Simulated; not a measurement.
```
Pb Au
1.0
     7.32652    0.00000    0.00000
     0.00000    7.32652    0.00000
     0.00000    0.00000    5.66639
Pb Au
8 4
Cartesian
  1.1629 4.8262 0.0000
  4.8262 1.1629 2.8332
  2.5003 1.1629 0.0000
  6.1636 4.8262 2.8332
  6.1636 2.5003 0.0000
  2.5003 6.1636 2.8332
  1.1629 2.5003 2.8332
  4.8262 6.1636 0.0000
  0.0000 0.0000 1.4166
  3.6633 3.6633 4.2498
  0.0000 0.0000 4.2498
  3.6633 3.6633 1.4166
```

Space group I4/mcm.

The calculation used DFT PBEsol, scalar-relativistic, plane waves, PAW.

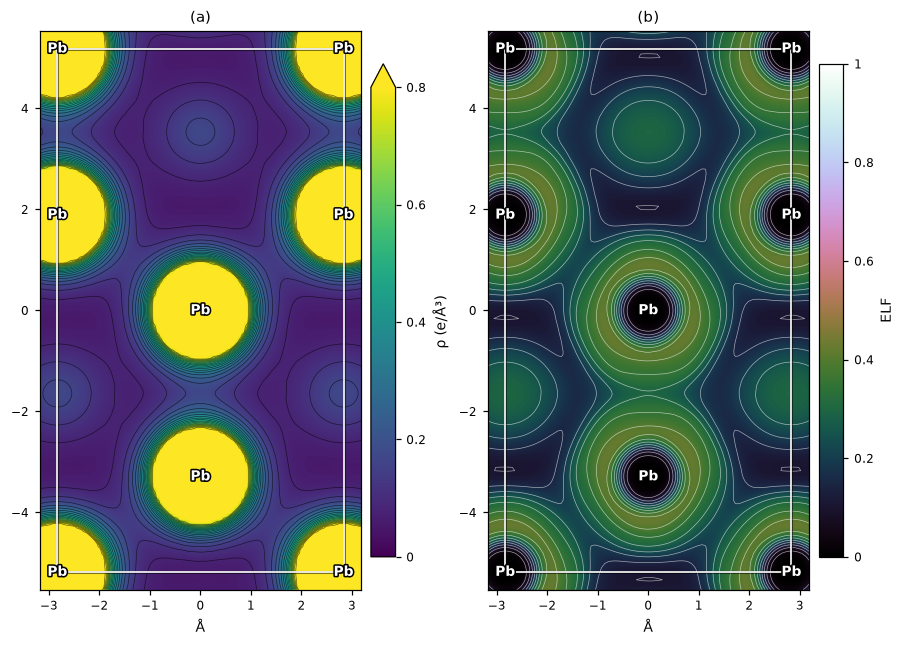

Pb2Au. (a) valence pseudo-density; (b) electron localisation function on the (11̄0) plane of the conventional cell.

Question: Interpret the plot.

Answer: The section cuts through Pb sites. Pb–Pb (3.29 Å): the density is about 0.17 e/Å³ at the midpoint; the ELF is about 0.30 at the midpoint: no shared electron pair shows on this line. Pb–Pb (3.41 Å): ρ at the midpoint is about 0.14 e/Å³; the ELF is about 0.20 at the midpoint: no shared electron pair shows on this line. Between the atoms the lowest density in this plane is 0.06 e/Å³.

Timing: the PBEsol cell relaxation behind this (6 atoms in its input) needed 2.9 min of wall time on one thread of Arm Neoverse V1, with a peak memory of 0.64 GiB. Command: `dft run input.yaml --threads 1 --pin off --max-ram 2560MiB --backend cpu --events-out ev --progress --plain --runs-dir out`. The host was shared with other jobs. The program was a development build.
